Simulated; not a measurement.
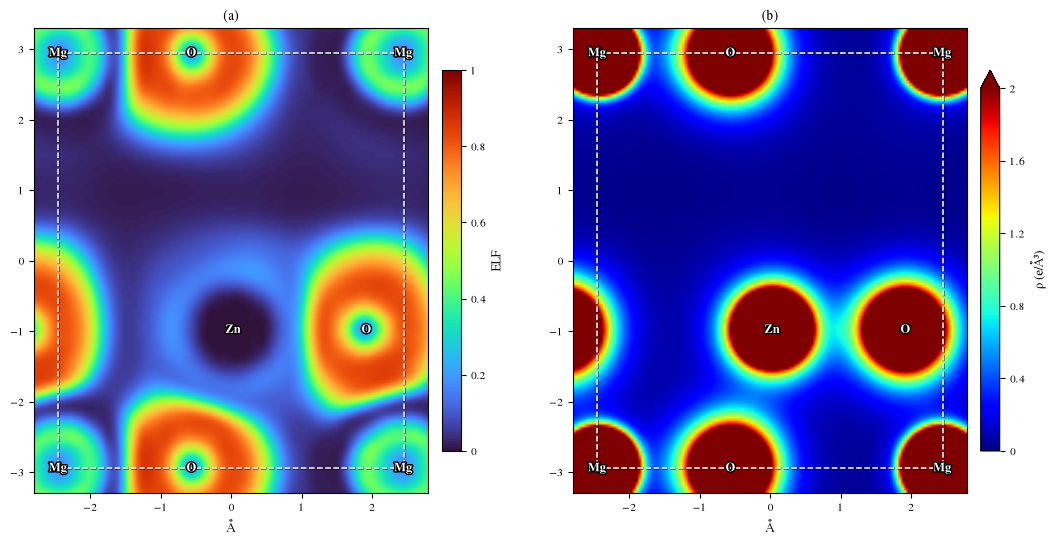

MgZnO2. (a) ELF; (b) valence electron density on the (110) plane of the conventional cell.

Space group P3m1; a structure from a database of computed crystals, not necessarily the ambient phase; changed on purpose from its base cell (shift of O4 along [0 0 1], its symmetry partners moved alike: +0.000 A in the relaxed cell; c/a of the conventional cell at fixed volume 1.4408); not relaxed (largest force 1.0 eV/Å).

Level of theory: DFT PBE, scalar-relativistic, plane waves, PAW.

In a PAW calculation such maps are meaningful between the atoms, not at the nuclei.

Question: Interpret the plot.

Answer: The plane passes through Mg, Zn and O nuclei. Zn–O (1.89 Å): ρ is about 0.76 e/Å³ halfway; the ELF peaks at about 0.80 in the valence shell of O, 0.6 Å from its nucleus, and is about 0.30 at the midpoint: no localised pair shows between them. Mg–O (1.89 Å): ρ at the midpoint is about 0.56 e/Å³; the ELF peaks at about 0.85 in the valence shell of O, 0.7 Å from its nucleus, and is about 0.40 at the midpoint; a closed-shell, largely ionic contact. Mg–O (2.03 Å): ρ is about 0.4 e/Å³ halfway; the ELF peaks at about 0.85 in the valence shell of O, 0.7 Å from its nucleus, and is about 0.35 at the midpoint (a largely ionic contact). Zn–O (2.05 Å): the density is about 0.51 e/Å³ at the midpoint; the ELF peaks at about 0.85 in the valence shell of O, 0.6 Å from its nucleus, and is about 0.20 at the midpoint; no shared electron pair shows on this line. Between the atoms the lowest density in this plane is 0.02 e/Å³.

Question: Does the calculation give a band gap?

Answer: It is gapped, with a Kohn–Sham gap of 1.8 eV at the computed k-points (the band edges may lie off the mesh, which would make the gap smaller).

The PBE single point behind this (4 atoms in its input) took 12 s on one thread of AMD EPYC 7R43 (Zen 3), with a peak memory of 0.44 GiB. Command: `dft run input.yaml --threads 1 --pin off --max-ram 2048MiB --backend cpu --events-out ev --progress --plain --runs-dir out`. The host was shared with other jobs. The program was a development build.
